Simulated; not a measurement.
The input:

```yaml
crystal:
  lattice:
    - [-2.20491697, 2.20491697, 5.03500191]
    - [2.20491697, -2.20491697, 5.03500191]
    - [2.20491697, 2.20491697, -5.03500191]
  atoms:
    - { symbol: Eu, position: [0.00195683, 0.00195683, 0.0], spin: 7.0 }
    - { symbol: Rh, position: [0.3487667, 0.3487667, 0.0], spin: 0.6 }
    - { symbol: Ge, position: [0.58653914, 0.58653914, 0.0] }
    - { symbol: Ge, position: [0.74426867, 0.24426867, 0.5] }
    - { symbol: Ge, position: [0.24426867, 0.74426867, 0.5] }
hamiltonian:
  xc: pbesol
  pseudopotentials: { kind: paw }
magnetization:
  spin_polarized: true
kpoints:
  mp_grid: { grid: [9, 9, 9] }
  band_path:
    path:
      - [[0.0, 0.0, 0.0], [0.0, 0.0, 0.5], [-0.0958860007, 0.0958860007, 0.5], [-0.2979430003, 0.2979430003, 0.2979430003], [0.0, 0.0, 0.0], [0.5, 0.5, -0.5], [0.2979430003, 0.7020569997, -0.2979430003], [0.0, 0.5, 0.0], [0.25, 0.25, 0.25], [0.5, 0.5, -0.0958860007], [0.5, 0.5, -0.5]]
      - [[0.0, 0.0, 0.5], [0.25, 0.25, 0.25]]
    npoints: 14
scf:
  occupations: { method: fermi_dirac, width: 0.05 }
  n_extra_bands: 12
output:
  forces: true
  stress: true
  eigenvalues: true
  fatbands: true
```

System: EuRhGe₃, space group I4mm, 5 atoms in the primitive cell.

Method: PBEsol, built-in PAW, collinear spin, ferromagnetic start, no spin-orbit coupling, 9×9×9 k mesh, 420 eV cutoff, Fermi-Dirac smearing of 0.05 eV.

Predict the main features of the band structure. The path is Γ–X–Y–Σ–Γ–Z–Σ1–N–P–Y1–Z|X–P.

A metal: 4 spin-up and 3 spin-down bands cross the Fermi level along this path. At Y the nearest levels lie 0.25 eV below and 2.32 eV above the Fermi level. 4 bands within 1.5 eV of the Fermi level are narrower than 0.3 eV along the path; they lie between −0.6 and −0.2 eV and signal localised states.

The run ends ferromagnetic, with 6.72 μB a cell. Without U or exact exchange the open f shell lies at the Fermi level, which spoils levels, moments and volumes. Spin-orbit coupling is left out, which matters for Eu. The magnetic state is the one that this start led to; another may lie lower. The PAW data sets were made with another functional. The cell is a database's computed one. In reduced coordinates of the cell that was run, X is (0, 0, 0.5), Y is (−0.096, 0.096, 0.5), Σ is (−0.298, 0.298, 0.298), Z is (0.5, 0.5, −0.5), Σ1 is (0.298, 0.702, −0.298), N is (0, 0.5, 0), P is (0.25, 0.25, 0.25) and Y1 is (0.5, 0.5, −0.096).

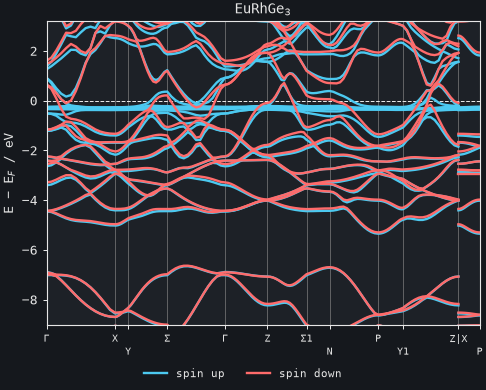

Band structure. Energies are counted from the Fermi level.

The PBEsol band structure behind this (5 atoms in its input) took 94 s on 2 threads of Intel Xeon Platinum 8375C (Ice Lake), with a peak memory of 0.98 GiB. Launch command: `dft run input.yaml --threads 2 --pin off --max-ram 5632MiB --backend cpu --events-out ev --progress --plain --runs-dir out`. The host was shared with other jobs. The program was a development build.
